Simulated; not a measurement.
Single-point calculation, with input and output: In12Ga4SiN16 (charge +1) (part 1 of 2)

System: In12Ga4SiN16 (defect cell, 33 atoms in the cell, total charge +1).
Method: DFT PBE, scalar-relativistic, plane waves, PAW, spin-polarised.

The structure derives from a Materials Project entry. Figures and captions count atoms from 1; the log counts them from 0 in places.

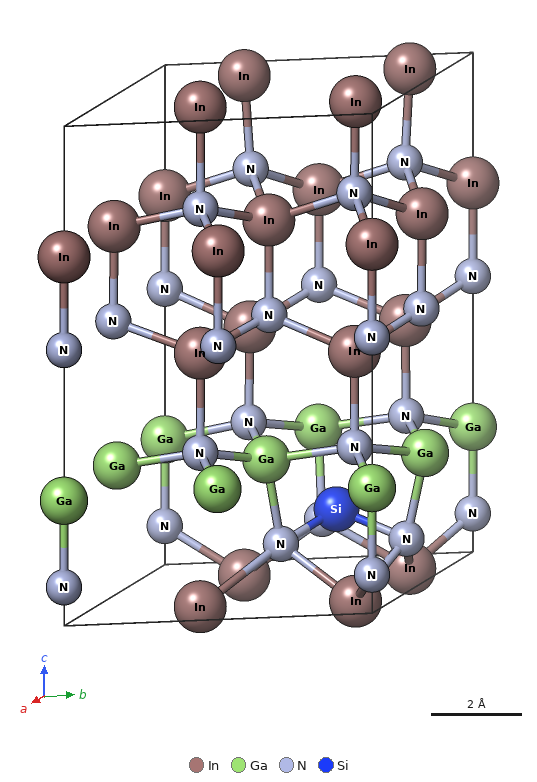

Figure 1. The structure as given in the input (ball-and-stick view of the cell of the calculation, seen slightly off an axis). An atom can appear more than once, as a periodic image.

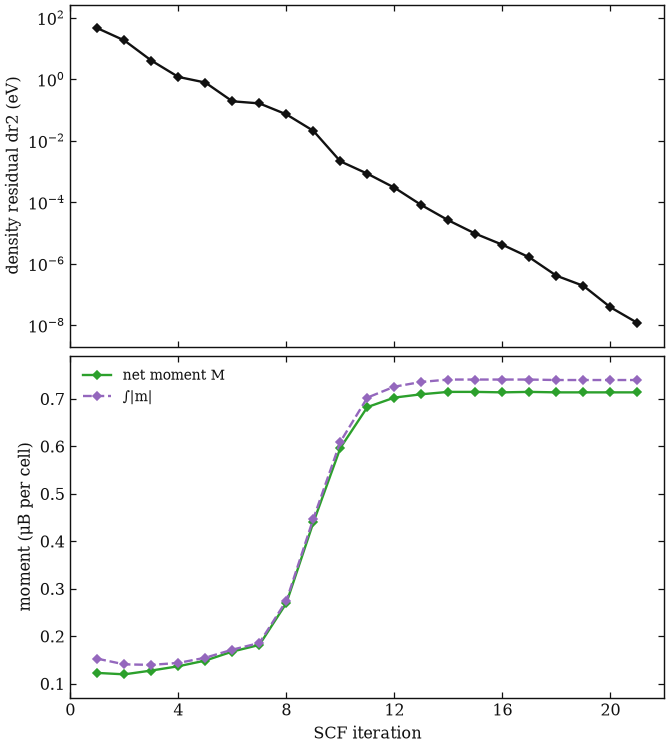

Figure 2. Convergence of the self-consistent field: density residual dr2 and magnetic moment against the SCF iteration. The residual falls at every step. The net moment goes from 0.1 to 0.7 μB per cell.

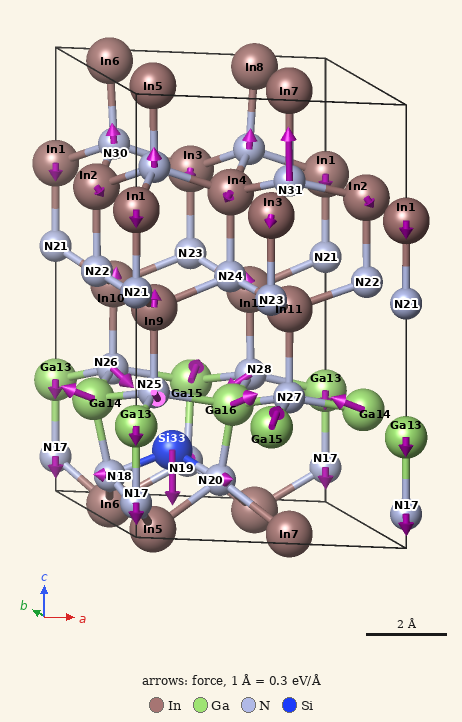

Figure 3. Forces on the atoms as pink arrows (ball-and-stick view of the cell of the calculation, seen slightly off an axis; atoms are numbered from 1 in the order of the input); the smallest are left out. The largest act on Si33 (0.43 eV/Å); N31 (0.42 eV/Å); Ga15, Ga16 (0.29 eV/Å); Ga14 (0.29 eV/Å), among others. 

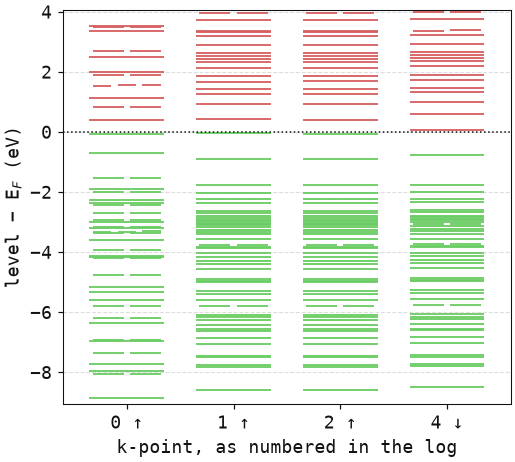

Figure 4. Kohn–Sham levels near the Fermi level (dotted) at the few k-points that the log prints; levels within 0.02 eV of each other stand side by side. The system is metallic on the full mesh.

The input that produced these results follows, with the program's output.

## Input
```yaml
crystal:
  lattice:
    - [6.98576, 0.0, 0.0]
    - [-3.49288, 6.049846, 0.0]
    - [0.0, 0.0, 11.354861]
  atoms:
    - { symbol: In, position: [0.0004903773, -7.05489e-05, 0.7386207608] }
    - { symbol: In, position: [0.0024554959, 0.5009734456, 0.7381451961] }
    - { symbol: In, position: [0.4999659657, -0.0013706209, 0.7384621847] }
    - { symbol: In, position: [0.4997906674, 0.5007029298, 0.7383846785] }
    - { symbol: In, position: [0.1538075648, 0.3076931883, -0.0100369994], spin: 0.2 }
    - { symbol: In, position: [0.1538462301, 0.8451409415, -0.0100281324], spin: 0.2 }
    - { symbol: In, position: [0.6662138321, 0.3326309623, -0.0109633371] }
    - { symbol: In, position: [0.6907820315, 0.8448766768, -0.0098751714], spin: 0.2 }
    - { symbol: In, position: [0.165422712, 0.3302065397, 0.4878480505] }
    - { symbol: In, position: [0.1654539667, 0.8343348839, 0.4878441127] }
    - { symbol: In, position: [0.6666878966, 0.332912384, 0.496551656] }
    - { symbol: In, position: [0.6691686102, 0.8341961309, 0.4878443723] }
    - { symbol: Ga, position: [-0.000410192, -0.0007063153, 0.2504810428] }
    - { symbol: Ga, position: [-0.0105743342, 0.4942162725, 0.2601092379] }
    - { symbol: Ga, position: [0.5045266561, 0.0091307648, 0.2599506567] }
    - { symbol: Ga, position: [0.5045504607, 0.4943263228, 0.2600036872] }
    - { symbol: "N", position: [-0.0006176153, -0.0008156368, 0.0772749562] }
    - { symbol: "N", position: [0.0604192357, 0.5296987902, 0.0855988867] }
    - { symbol: "N", position: [0.4685319581, -0.0623687855, 0.0857047327] }
    - { symbol: "N", position: [0.4685390844, 0.5298197639, 0.0857292912] }
    - { symbol: "N", position: [-0.0001278072, -0.0005208848, 0.5522872826] }
    - { symbol: "N", position: [0.0042726878, 0.501700362, 0.5482120518] }
    - { symbol: "N", position: [0.4979680635, -0.0044929346, 0.5484908038] }
    - { symbol: "N", position: [0.4979565095, 0.5016303848, 0.5484182722] }
    - { symbol: "N", position: [0.1625124295, 0.3251682825, 0.2970217169] }
    - { symbol: "N", position: [0.1624981681, 0.8362792293, 0.2970144886] }
    - { symbol: "N", position: [0.6661137419, 0.3325121923, 0.2973080962] }
    - { symbol: "N", position: [0.6736091832, 0.836311807, 0.2970400512] }
    - { symbol: "N", position: [0.1670623846, 0.3330344464, 0.8047211087] }
    - { symbol: "N", position: [0.1671888944, 0.8335438133, 0.8047197178] }
    - { symbol: "N", position: [0.6677423613, 0.3336783122, 0.7860553046] }
    - { symbol: "N", position: [0.6675151608, 0.833413738, 0.8048030805] }
    - { symbol: Si, position: [0.3323434379, 0.6656256889, 0.1349639193], spin: 0.2 }
magnetization:
  spin_polarized: true
total_charge: 1
basis:
  ecutwfc: 420
  fft_grid_basis: typed
kpoints:
  mp_grid: { grid: [3, 3, 1] }
hamiltonian:
  xc: pbe
  pseudopotentials: { kind: paw }
scf:
  occupations: { method: gaussian, width: 0.05 }
output:
  forces: true
  stress: false
  eigenvalues: true
  bader: true
  write_density: true
  volumetric_format: npy
  populations: true
```

Launch command:
```bash
dft run input.yaml --threads 4 --pin off --max-ram 10240MiB --backend cpu --events-out ev --progress --plain --runs-dir out
```

## Log
```
Engine: dft, aarch64-unknown-linux-gnu
Pseudopotentials: kind: paw
Pseudopotential: In, paw, valence charge 13, recommended cutoff 420 eV (normal), In.paw
Pseudopotential: Ga, paw, valence charge 13, recommended cutoff 420 eV (normal), Ga.paw
Pseudopotential: N, paw, valence charge 5, recommended cutoff 420 eV (normal), N.paw
Pseudopotential: Si, paw, valence charge 4, recommended cutoff 420 eV (normal), Si.paw
Functional definition: PBE
  parameter kappa = 0.804
  parameter beta = 0.06672455060314922
  exchange = pbe_x(kappa = kappa, mu = beta*pi^2/3)
  correlation = pbe_c(beta = beta)
Crystal: 33 atoms, lattice volume = 479.888 Å³
Basis set: ecut = 420 eV, 9415 PW (Γ), exchange–correlation on 96×96×160 points (8 copies of the dense FFT grid, shifted against one another)
Bands: 179, of which v1, the nominal top of the filled ones, is band 146 counted from 1 (145 counted from 0)
Symmetry: 1 space group operations
Space group: P1 (ITA 1), of the structure as read, at distance tolerance 7.8e-5 Å
Magnetic group: BNS 1.1 (UNI 1), of the structure as read, at distance tolerance 7.8e-5 Å
k-points: 5 of 9 (time reversal used)
Non-local potential: In, projectors of the file, l = 0: 2, l = 1: 2, l = 2: 2, l = 3: 2
Non-local potential: Ga, projectors of the file, l = 0: 2, l = 1: 2, l = 2: 3, l = 3: 1
Non-local potential: N, projectors of the file, l = 0: 2, l = 1: 2, l = 2: 1
Non-local potential: Si, projectors of the file, l = 0: 2, l = 1: 2, l = 2: 2
PAW form: soft (Blöchl's): semilocal exchange-correlation on the pseudo side does not see the compensation charge
PAW one-centre angular grid: In, 590 points (default); XC on 64 Gauss nodes
PAW one-centre angular grid: Ga, 590 points (default); XC on 64 Gauss nodes
PAW one-centre angular grid: N, 110 points (default); XC on 64 Gauss nodes
PAW one-centre angular grid: Si, 110 points (default); XC on 64 Gauss nodes
Initial density: superposition of atomic densities (chi_scale 0.1, normalization cell, long waves kept (reshape's long-wave potential 0.51 eV rms))
Starting moments: Σ|m| = 0.8 μB on 4 of 33 sites
Initial wavefunctions: pseudopotential atomic-orbital guess
Functional: x = pbe(κ = 0.804, μ = 0.2195149727645171), c = pbe(β = 0.06672455060314922)
SCF iter   1: F=—  HF=-89103.062613 eV  |F-HF|=—  |Δ(HF+E_count)|=         —  Δρ=4.36e-2 (↑4.27e-2 ↓4.36e-2)  dr2=4.59e1  dr2_m=7.44e-2  M=0.123 μB ∫|m|=0.153 μB  β_m=0.30  ethr=3.10e-3  ⟨swp⟩=6.0  Hψ=6508  notcnv=0  defer=8
preconditioner: auto → Kerker (q_TF=auto, 2.510 Å⁻¹)  [metal: Δε(μ)=0.001 eV  Ē_g=15.316 eV  σ=0.050 eV  W_gap=0.01  n_scr=134 (ndim 8)  ℏωp=28.9 eV  f_vac=0.000  D(μ)=14.30/eV (n_scr^D=98)]
spin=Collinear: Kerker preconditioning applied to the charge; magnetization (m = ρ↑ − ρ↓) channel mixes plain (no charge-response kernel on spin).
SCF iter   2: F=—  HF=-89095.925561 eV  |F-HF|=—  |Δ(HF+E_count)|=    7.14e0  Δρ=2.66e-2 (↑2.57e-2 ↓2.66e-2)  dr2=1.83e1  dr2_m=3.69e-2  M=0.120 μB ∫|m|=0.141 μB  β_m=0.30  ethr=3.10e-3  ⟨swp⟩=2.1  Hψ=2483  notcnv=0  defer=274
SCF iter   3: F=—  HF=-89092.343811 eV  |F-HF|=—  |Δ(HF+E_count)|=    3.58e0  Δρ=1.31e-2 (↑1.25e-2 ↓1.31e-2)  dr2=4.06e0  dr2_m=1.83e-2  M=0.128 μB ∫|m|=0.140 μB  β_m=0.30  ethr=3.10e-3  ⟨swp⟩=3.0  Hψ=3090  notcnv=0  defer=274
SCF iter   4: F=—  HF=-89091.717065 eV  |F-HF|=—  |Δ(HF+E_count)|=   6.27e-1  Δρ=4.23e-3 (↑4.23e-3 ↓3.77e-3)  dr2=1.19e0  dr2_m=9.14e-3  M=0.137 μB ∫|m|=0.144 μB  β_m=0.30  ethr=1.39e-3  ⟨swp⟩=2.0  Hψ=2117  notcnv=0  defer=274
SCF iter   5: F=—  HF=-89091.693438 eV  |F-HF|=—  |Δ(HF+E_count)|=   2.36e-2  Δρ=4.12e-3 (↑4.12e-3 ↓3.69e-3)  dr2=7.81e-1  dr2_m=4.62e-3  M=0.149 μB ∫|m|=0.155 μB  β_m=0.30  ethr=4.08e-4  ⟨swp⟩=1.0  Hψ=1516  notcnv=0  defer=274
SCF iter   6: F=—  HF=-89091.628741 eV  |F-HF|=—  |Δ(HF+E_count)|=   6.47e-2  Δρ=1.78e-3 (↑1.73e-3 ↓1.78e-3)  dr2=1.92e-1  dr2_m=2.40e-3  M=0.168 μB ∫|m|=0.172 μB  β_m=0.30  ethr=2.68e-4  ⟨swp⟩=3.0  Hψ=1892  notcnv=0  defer=274
Mixer restart at iter 6: flushing history
spin-set hold released at iteration 6 (site moments contracting): the magnetisation degrees of freedom join the quasi-Newton model from the next iteration; the mixer history was flushed
SCF iter   7: F=—  HF=-89091.626019 eV  |F-HF|=—  |Δ(HF+E_count)|=   2.72e-3  Δρ=1.28e-3 (↑1.28e-3 ↓1.27e-3)  dr2=1.64e-1  dr2_m=1.26e-3  M=0.182 μB ∫|m|=0.186 μB  β_m=0.65  ethr=6.61e-5  ⟨swp⟩=1.0  Hψ=2060  notcnv=0  defer=274
SCF iter   8: F=—  HF=-89091.618393 eV  |F-HF|=—  |Δ(HF+E_count)|=   7.63e-3  Δρ=6.12e-4 (↑6.12e-4 ↓5.64e-4)  dr2=7.22e-2  dr2_m=2.42e-4  M=0.270 μB ∫|m|=0.275 μB  β_m=0.77  ethr=5.62e-5  ⟨swp⟩=2.0  Hψ=1530  notcnv=0  defer=274
SCF iter   9: F=—  HF=-89091.610947 eV  |F-HF|=—  |Δ(HF+E_count)|=   7.45e-3  Δρ=5.74e-4 (↑5.58e-4 ↓5.74e-4)  dr2=2.10e-2  dr2_m=4.91e-4  M=0.440 μB ∫|m|=0.448 μB  β_m=0.79  ethr=2.48e-5  ⟨swp⟩=2.0  Hψ=2016  notcnv=0  defer=274
SCF iter  10: F=—  HF=-89091.610560 eV  |F-HF|=—  |Δ(HF+E_count)|=   3.86e-4  Δρ=4.39e-4 (↑4.08e-4 ↓4.39e-4)  dr2=2.14e-3  dr2_m=4.53e-4  M=0.597 μB ∫|m|=0.610 μB  β_m=0.86  ethr=7.21e-6  ⟨swp⟩=2.0  Hψ=2443  notcnv=0  defer=274
SCF iter  11: F=—  HF=-89091.612050 eV  |F-HF|=—  |Δ(HF+E_count)|=   1.49e-3  Δρ=2.61e-4 (↑2.61e-4 ↓1.51e-4)  dr2=8.48e-4  dr2_m=1.18e-4  M=0.683 μB ∫|m|=0.703 μB  β_m=0.91  ethr=7.37e-7  ⟨swp⟩=2.5  Hψ=2983  notcnv=0  defer=274
SCF iter  12: F=—  HF=-89091.612311 eV  |F-HF|=—  |Δ(HF+E_count)|=   2.61e-4  Δρ=1.25e-4 (↑1.15e-4 ↓1.25e-4)  dr2=2.98e-4  dr2_m=2.20e-5  M=0.703 μB ∫|m|=0.726 μB  β_m=0.82  ethr=2.91e-7  ⟨swp⟩=2.0  Hψ=2977  notcnv=0  defer=274
SCF iter  13: F=—  HF=-89091.612298 eV  |F-HF|=—  |Δ(HF+E_count)|=   1.32e-5  Δρ=4.60e-5 (↑4.60e-5 ↓4.09e-5)  dr2=8.09e-5  dr2_m=3.88e-6  M=0.710 μB ∫|m|=0.736 μB  β_m=0.83  ethr=1.02e-7  ⟨swp⟩=2.0  Hψ=2970  notcnv=0  defer=274
SCF iter  14: F=—  HF=-89091.611868 eV  |F-HF|=—  |Δ(HF+E_count)|=   4.30e-4  Δρ=2.14e-5 (↑1.95e-5 ↓2.14e-5)  dr2=2.58e-5  dr2_m=8.49e-8  M=0.715 μB ∫|m|=0.741 μB  β_m=0.77  ethr=2.78e-8  ⟨swp⟩=2.0  Hψ=3250  notcnv=0  defer=274
SCF iter  15: F=—  HF=-89091.611865 eV  |F-HF|=—  |Δ(HF+E_count)|=   2.97e-6  Δρ=1.14e-5 (↑1.14e-5 ↓9.26e-6)  dr2=9.49e-6  dr2_m=1.00e-7  M=0.715 μB ∫|m|=0.741 μB  β_m=0.79  ethr=8.86e-9  ⟨swp⟩=2.0  Hψ=2962  notcnv=0  defer=274
SCF iter  16: F=—  HF=-89091.611865 eV  |F-HF|=—  |Δ(HF+E_count)|=   6.41e-7  Δρ=6.94e-6 (↑6.94e-6 ↓6.59e-6)  dr2=4.15e-6  dr2_m=3.06e-8  M=0.714 μB ∫|m|=0.741 μB  β_m=0.82  ethr=3.26e-9  ⟨swp⟩=2.0  Hψ=2700  notcnv=0  defer=274
SCF iter  17: F=—  HF=-89091.611864 eV  |F-HF|=—  |Δ(HF+E_count)|=   4.75e-7  Δρ=5.26e-6 (↑5.26e-6 ↓4.31e-6)  dr2=1.61e-6  dr2_m=3.41e-8  M=0.715 μB ∫|m|=0.741 μB  β_m=0.85  ethr=1.43e-9  ⟨swp⟩=2.0  Hψ=2678  notcnv=0  defer=274
SCF iter  18: F=—  HF=-89091.611864 eV  |F-HF|=—  |Δ(HF+E_count)|=   1.10e-7  Δρ=2.39e-6 (↑2.38e-6 ↓2.39e-6)  dr2=4.08e-7  dr2_m=8.59e-9  M=0.714 μB ∫|m|=0.740 μB  β_m=0.93  ethr=5.54e-10  ⟨swp⟩=2.0  Hψ=2703  notcnv=0  defer=274
SCF iter  19: F=—  HF=-89091.611864 eV  |F-HF|=—  |Δ(HF+E_count)|=   1.24e-8  Δρ=2.01e-6 (↑2.01e-6 ↓1.85e-6)  dr2=1.91e-7  dr2_m=4.32e-10  M=0.714 μB ∫|m|=0.740 μB  β_m=0.83  ethr=1.40e-10  ⟨swp⟩=2.0  Hψ=2825  notcnv=0  defer=274
SCF iter  20: F=—  HF=-89091.611864 eV  |F-HF|=—  |Δ(HF+E_count)|=   2.31e-8  Δρ=9.55e-7 (↑8.47e-7 ↓9.55e-7)  dr2=3.84e-8  dr2_m=4.26e-10  M=0.714 μB ∫|m|=0.740 μB  β_m=0.88  ethr=3.44e-11  ⟨swp⟩=12.0  Hψ=8586  notcnv=0
SCF iter  21: F=-89091.611864 eV  HF=-89091.611864 eV  |F-HF|=1.04e-8  |Δ(HF+E_count)|=   1.78e-9  Δρ=4.91e-7 (↑4.82e-7 ↓4.91e-7)  dr2=1.19e-8  dr2_m=5.18e-11  M=0.714 μB ∫|m|=0.740 μB  ethr=1.32e-11  ⟨swp⟩=3.0  Hψ=4726  notcnv=0
SCF 1 converged in 21 iterations: F = -89091.611864 eV  dr2 = 1.19e-8
  greatest PAW one-centre occupation: 0.996 electrons in one spin orbital (limit 2), on the Ga atom at site 13 (counted from 0), in its partial waves of l = 2
SCF converged after 21 iterations
Magnetization: 0.7141 μB (145.8571 up, 145.1429 down)
Absolute magnetization: 0.7342 μB (∫|ρ↑−ρ↓|, with the PAW one-centre terms)
Spin contamination: 0.0049 ħ² per cell (⟨S²⟩ above its minimum at these occupations)
Per-site moments (μB) at R_I (Å): [(0.001719071257293337, 0.8727651405253597), (0.0006770626979641209, 0.8649156502550017), (0.0006656444779495795, 0.8653416388459422), (0.0006686282595102268, 0.8652608241290177), (0.0028299080981293453, 0.8699541172444613), (0.002825303544531134, 0.869931790057741), (0.02811608009847325, 0.9507483597260837), (0.0028129545149690317, 0.8699648355870475), (0.0004877030053723456, 0.8770882294050035), (0.0004884370315718032, 0.8770704342696561), (0.0005733874533082361, 0.8764553840337179), (0.0004872726886617183, 0.8771922040089466), (0.009350074912355153, 0.8112767183511832), (0.0023954690548095474, 0.8254430893208583), (0.0023749834171737563, 0.8257697840180713), (0.0023730430046403905, 0.8257073807375819), (0.006926383408893336, 0.8112767183511832), (0.02333978400055905, 0.7169138051816479), (0.023531178547237578, 0.7169464332940141), (0.02349103206008843, 0.7169000703871203), (0.009060195851175772, 0.8727651405253597), (0.004274530095608043, 0.8765243095721924), (0.00428431412155191, 0.8764553840337179), (0.004286150514005, 0.8764667757415253), (0.026064413388212138, 0.8419498197277618), (0.02604076496281829, 0.8420572596505199), (0.005689753451328985, 0.8254430893208583), (0.025768002702820744, 0.8422275912090832), (0.009170240644860522, 0.8699541172444613), (0.009165633461737472, 0.869931790057741), (0.05929597401122013, 0.8649156502550017), (0.009120438131621774, 0.8699648355870475), (0.026129212441218505, 0.7169000703871203)]
Free energy (F): -89091.611864 eV
Harris-Foulkes:  -89091.611864 eV  (|F-HF|=1.04e-8)
Internal energy: -89091.607068 eV  (E = F + TS)
E sigma→0 (E₀):  -89091.609466 eV
Entropy (-TS):   -0.004796 eV (-0.145 meV/atom)
Fermi energy:    11.108109 eV
--- Per-component energies (eV) ---
  E_band       = -76.263048
  E_kinetic    = 5504.853232
  E_local      = -23675.924643  (includes V_loc(G=0)·N_el)
  E_nonlocal   = 6901.056920
  E_hartree    = 9765.827595
  E_xc         = -3858.743341
  E_vxc        = -2672.359578  (∫ρ·V_xc dr)
  E_paw        = -60408.144891  (= ΣΔE_a)
  E_vpaw       = -5665.547300  (= ΣTr[D̂ρ^β])
  E_aug_tail   = 0.001290  (compensation charges beyond the density's cutoff)
  E_ewald      = -23320.533230
  E_smearing   = -0.004796  (= −TS)
  E_closure    = 0.000000  (closes the sum)
  E_deformation_potential = 17.041163  (in the stress; not in F)
  Σ components = -89091.611864   (vs F -89091.611864, Δ=0.00e0)
```

Timing: a run of the calculation behind this (33 atoms in its input) took 2.7 min on 4 threads of Arm Neoverse V2, with a peak memory of 2.2 GiB. The host was shared, so the time is rough. The program was a development build.
